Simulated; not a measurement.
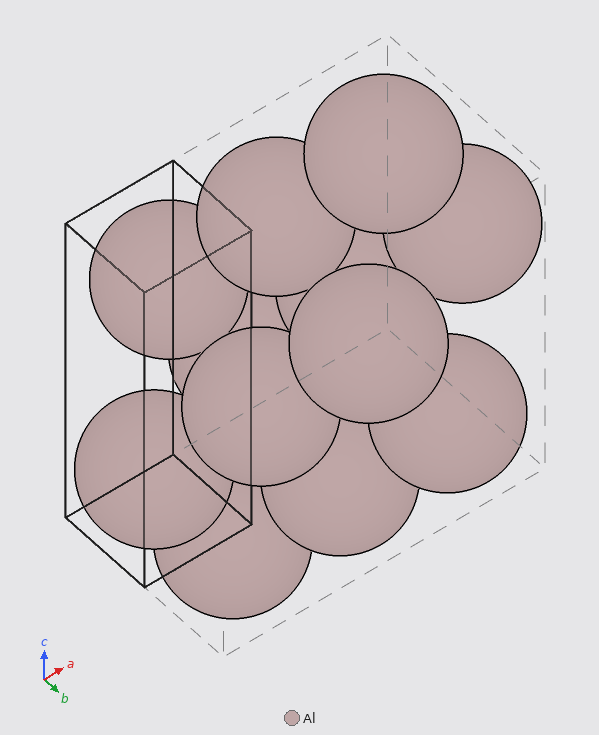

A space-filling rendering, viewed from a general direction. The drawing covers 3×2×1 cells, and the solid lines enclose one simulation cell.

The run was set up as follows:
```yaml
crystal:
  lattice:
    - [2.8124553515, 0.0, 0.0]
    - [-1.4062276757, 2.4356577814, 0.0]
    - [0.0, 0.0, 4.86685]
  atoms:
    - { symbol: Al, position: [0.6871950021, 0.3743900043, 0.75] }
    - { symbol: Al, position: [0.3333333333, 0.6666666667, 0.25] }
basis:
  ecutwfc: 420
kpoints:
  mp_grid: { grid: [18, 18, 10] }
hamiltonian:
  xc: pbesol
  dispersion: d3bj
scf:
  occupations: { method: gaussian, width: 0.15 }
output:
  forces: true
  stress: true
  eigenvalues: true
```
Run as:
```sh
dft run input.yaml --threads 1 --pin off --max-ram 2560MiB --backend cpu --events-out ev --progress --plain --runs-dir out
```

Setup: DFT PBEsol+D3(BJ), scalar-relativistic, plane waves, PAW; a kinetic-energy cutoff of 420 eV, k-point mesh 18×18×10, Gaussian smearing of 0.15 eV, no spin polarisation.

**Is the electronic structure metallic or gapped?**

No gap: in this calculation bands cross the Fermi level.

**What pressure does the calculation give for this cell?**

The computed pressure is -4.4 GPa (stretched: it would shrink). The stress isn't hydrostatic: its largest component is 5.7 GPa in size.

It goes back to a structure listed in the Materials Project. The cell was then strained or its atoms displaced on purpose. A calculation with the program used it as input.

At this level of theory the run's own cell isn't at rest (stretched, at -4 GPa), so its distances can differ from those at equilibrium, the more so the softer the solid.

The PBEsol+D3(BJ) single point behind this (2 atoms in its input) took 7.3 s of wall time on one thread of Arm Neoverse V2, with a peak memory of 0.4 GiB. The host was shared, and the program was a development build.
